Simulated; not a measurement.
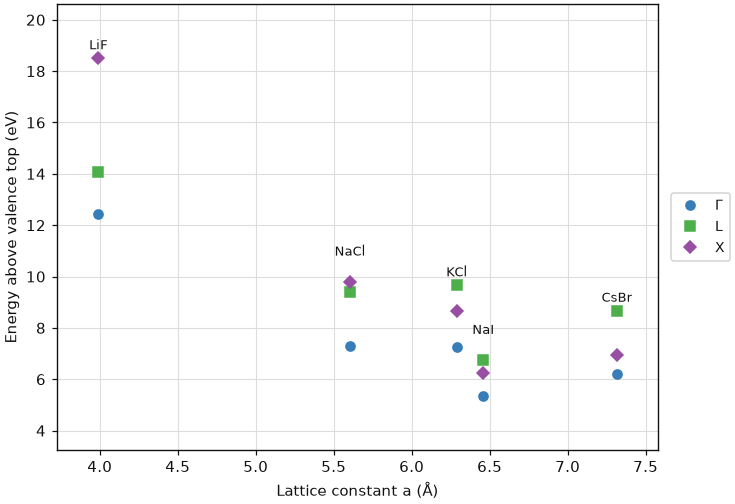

Lowest conduction level at each named k point, counted from the valence-band top at Γ, for five rocksalt crystals against the lattice constant, each in a cell relaxed with r2SCAN. All by the program with PBE0, without spin-orbit coupling, no moments; potentials: built-in PAW set.

Question: Does the value at Γ follow the lattice constant?

Answer: Loosely: it tends to fall by about 2.0 eV per Å (correlation −0.91). That rests on LiF alone: without it the correlation is −0.54. More than one element changes from compound to compound, so size isn't the only cause. The lowest value is 5.36 eV (NaI) and the highest 12.43 eV (LiF).

Question: With the valence top at Γ, which of these have their lowest conduction level there too?

Answer: LiF, NaCl, KCl, NaI and CsBr (direct among these points).

| compound | a (Å) | k mesh | Γ (eV) | L (eV) | X (eV) |
| --- | --- | --- | --- | --- | --- |
| LiF | 3.990 | 8×8×8 | 12.43 | 14.06 | 18.50 |
| NaCl | 5.605 | 6×6×6 | 7.28 | 9.39 | 9.80 |
| KCl | 6.290 | 6×6×6 | 7.24 | 9.65 | 8.65 |
| NaI | 6.459 | 6×6×6 | 5.36 | 6.75 | 6.24 |
| CsBr | 7.314 | 4×4×4 | 6.19 | 8.66 | 6.94 |

The PAW data sets were made with another functional. Spin-orbit coupling is left out, which matters for Cs, I and Br. LiF, NaCl and CsBr: the k mesh is thin for exact exchange. The usual form of CsBr is CsCl-type.

Cost: 5 timed runs behind this (PBE0 single point; inputs of 2 atoms) took 19 to 65 s of wall time each (median 50 s), on 2 threads of Arm Neoverse V2 (where recorded). Launch command of the longest: `dft run input.yaml --threads 2 --pin off --max-ram 2211MiB --backend cpu --events-out ev --progress --plain --runs-dir out`. Some hosts were shared with other jobs. The program was a development build.
